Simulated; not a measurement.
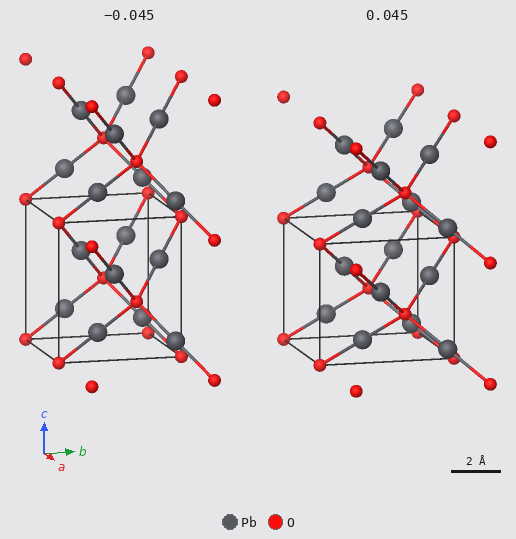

A crystal of Pb₂O (set up in Pn-3m), under biaxial strain in the a–b plane (c relaxed, atoms fixed by symmetry), with energies (extrapolated to zero smearing) counted from the relaxed crystal, which is the row at zero. The picture shows the first and the last member. The picture is a ball-and-stick view of the cell of the calculation, repeated 2 × 1 × 2 with one cell outlined, seen slightly off an axis.

Computed with an electronic-structure code: DFT PBE, scalar-relativistic, plane waves, PAW. Settings: plane-wave cutoff 420 eV; k-point mesh 8 × 8 × 8; occupations gaussian; smearing width 0.1 eV; no spin polarisation; force threshold 0.008 eV/Å.

```
strain  energy (meV/atom)  a (Å)  c (Å)
−0.045               9.99  5.229  5.879
 −0.03               4.58  5.311  5.740
−0.015                  ?      ?      ?
   0.0               0.00  5.475  5.475
 0.015               1.15  5.558  5.345
  0.03               4.50  5.640  5.215
 0.045               9.99  5.722  5.086
```

### Fill in the missing row.

A parabola through three neighbouring rows (−0.045, −0.03, 0.0) gives, with Lagrange weights, (−0.3333)(9.99) + (1.0000)(4.58) + (0.3333)(0.00) = 1.25 meV/atom. The calculation gives 1.17 meV/atom (a = 5.393 Å, c = 5.607 Å). The estimate is 0.08 meV/atom too high. From the first member to the last: O–Pb 2.362 → 2.389 Å.

The whole series:

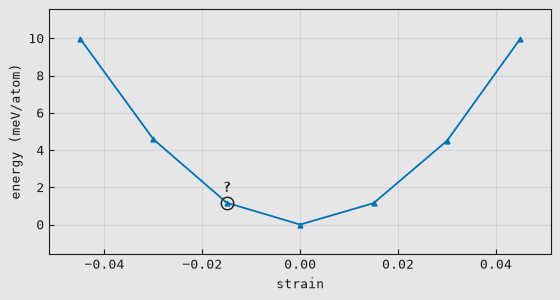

Whether another phase lies lower wasn't checked.

Wall time of the runs with 6 atoms in the input, where recorded: PBE single point, 18 s; PBE cell relaxation (6 runs), 3.9 to 4.2 min each. They ran on one thread of Arm Neoverse V1. Launch command: `dft run input.yaml --threads 1 --pin off --max-ram 2560MiB --backend cpu --events-out ev --progress --plain --runs-dir out`. This isn't a like-for-like benchmark. The hosts were shared, and the program was a development build.
